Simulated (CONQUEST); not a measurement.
# A series of single points on PbTe

System: PbTe (Fm-3m, 4 atoms in the cell).
Method: Kohn-Sham DFT of a periodic cell, PBEsol, PseudoDojo NC PBEsol, no spin polarisation (CONQUEST 1.3).

The 7 runs differ only in the geometry, by an even scaling of the cell at fixed fractional positions. The structure derives from an entry of the Crystallography Open Database.

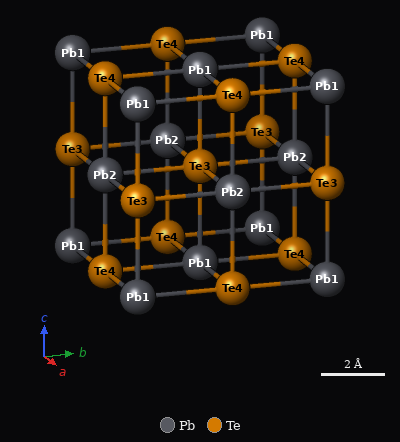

Figure 1. The structure of run 4 (ball-and-stick view of the cell 2 times as large as that of the calculation, set on its symmetry axes, seen slightly off an axis; atoms are numbered from 1 in the order of the input). An atom can appear more than once, as a periodic image.

### Input of run 4
```
IO.Title TePb
IO.Coordinates coords.dat
IO.FractionalAtomicCoords T
IO.Iprint 2
IO.Iprint_init 1
General.NumberOfSpecies 2
General.PseudopotentialType hamann
AtomMove.TypeOfRun static
AtomMove.FullStress T
Grid.PointsAlongX 48
Grid.PointsAlongY 48
Grid.PointsAlongZ 64
DM.SolutionMethod diagon
Diag.MPMesh T
Diag.GammaCentred T
Diag.MPMeshX 6
Diag.MPMeshY 6
Diag.MPMeshZ 4
Diag.kT 0.00183747
minE.SCTolerance 1e-6
SC.MaxIters 100
IO.AtomChargeOutput T
%block ChemicalSpeciesLabel
1 207.200 Pb
2 127.600 Te
%endblock
```

Command:
```bash
OMP_NUM_THREADS=1 Conquest
```

Lattice vectors (Å) and fractional positions of run 4:
```
   4.569324    0.000000    0.000000
   0.000000    4.569324    0.000000
   0.000000    0.000000    6.462000
Pb  0.000000  0.000000  0.000000
Pb  0.500000  0.500000  0.500000
Te  0.000000  0.000000  0.500000
Te  0.500000  0.500000  0.000000
```

Run 6 has the same physical settings and fractional positions; its lattice vectors (Å) are:
```
   4.629454    0.000000    0.000000
   0.000000    4.629454    0.000000
   0.000000    0.000000    6.547036
```

### Results, with one run withheld

```tsv
run	volume per atom (Å³)	free energy per atom, from the lowest run given (meV)	pressure (GPa)	gap on the mesh (eV)
1	31.706	17.27	3.05	0.61
2	32.380	6.91	1.84	0.66
3	33.055	1.34	0.88	0.70
4	33.730	0.00	−0.18	0.74
5	34.404	2.44	−0.95	0.78
6	35.079	?	?	?
7	35.753	16.48	−2.40	0.84
```

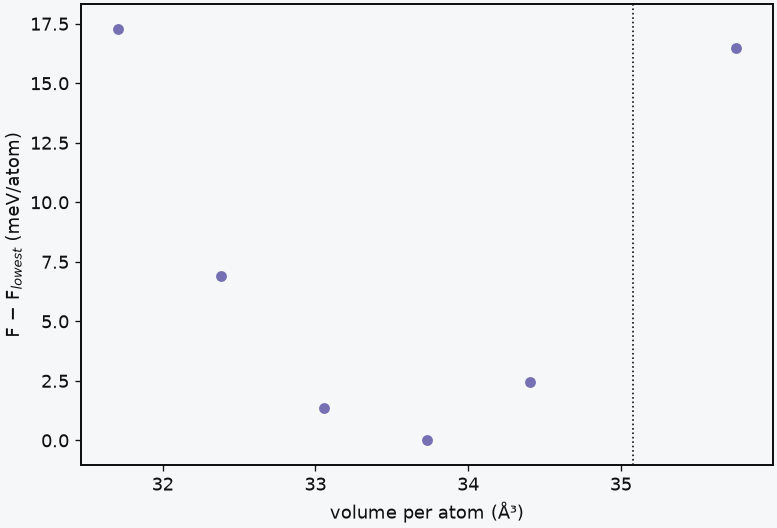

Figure 2. Free energy per atom of the runs given; the dotted line marks run 6.

Estimate the energy of run 6 from the others.

A cubic polynomial in V^(−2/3) (the Birch–Murnaghan form), fitted to the 6 runs given, misses them by at most 0.03 meV per atom. With x = V^(−2/3) − 0.09630 Å⁻², it reads F = 0.076801 + 680.51 x + 1.1552e+06 x² + 1.0217e+07 x³ (meV per atom). At run 6 it gives 8.05 meV per atom, and the run itself gives 7.89. The slope of the fit gives a pressure −dF/dV of −1.69 GPa there, and the run prints −1.70 GPa. The fit has its minimum at 33.617 Å³ per atom, where V d²F/dV² gives 44.8 GPa: the bulk modulus at this level, since symmetry fixes the shape and the positions. The gap on the mesh goes, without turning, from 0.61 eV in run 1 to 0.84 eV in run 7; run 6 has 0.81 eV. These are gaps of this functional on this mesh, which can miss the band edges; they aren't the measured gap.

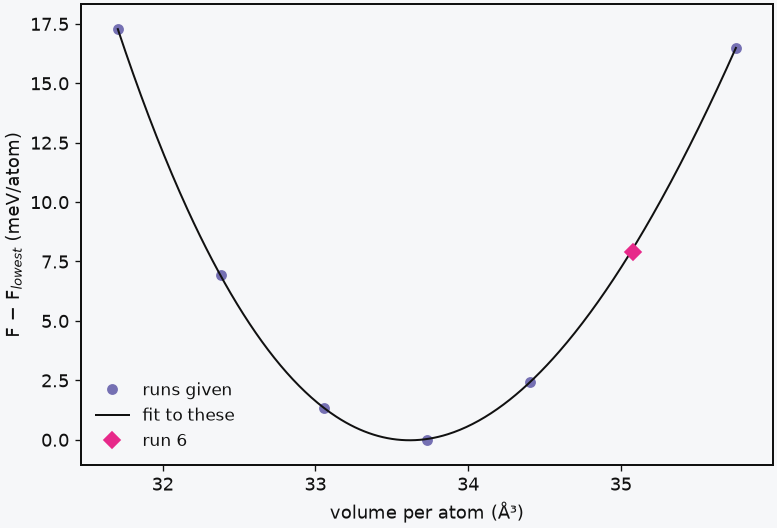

Figure 3. The fit and the withheld run.

### Some lines of the output (run 6)
```
[...]
          DFT Total Energy                 :      -349.902996341910693 Ha
          Free Energy (E-TS)               :      -349.904083235968187 Ha
          DFT Total Energy                 :      -349.903945019238563 Ha
          Free Energy (E-TS)               :      -349.903997497643388 Ha
          DFT Total Energy                 :      -349.903995566288586 Ha
          Free Energy (E-TS)               :      -349.903997206205077 Ha
          DFT Total Energy                 :      -349.903996667721572 Ha
          Free Energy (E-TS)               :      -349.903997276560688 Ha
          DFT Total Energy                 :      -349.903996699268362 Ha
          Free Energy (E-TS)               :      -349.903997245124685 Ha
          DFT Total Energy                 :      -349.903996694919897 Ha
      | Free Energy as E-TS      =      -349.903997245124685 Ha
      |* DFT total energy        =      -349.903996694919897 Ha
    force: Average pressure:     -1.69520548 GPa
```

Notes: Spin–orbit coupling is left out, which matters for Pb. With a small basis of atomic orbitals these values can differ much from converged plane-wave results.

Timing: 7 timed runs behind this (PBEsol equation of state) needed 41 to 45 s of wall time each (median 43 s), on one thread of Intel Xeon Platinum 8488C (Sapphire Rapids). The hosts were shared with other jobs.
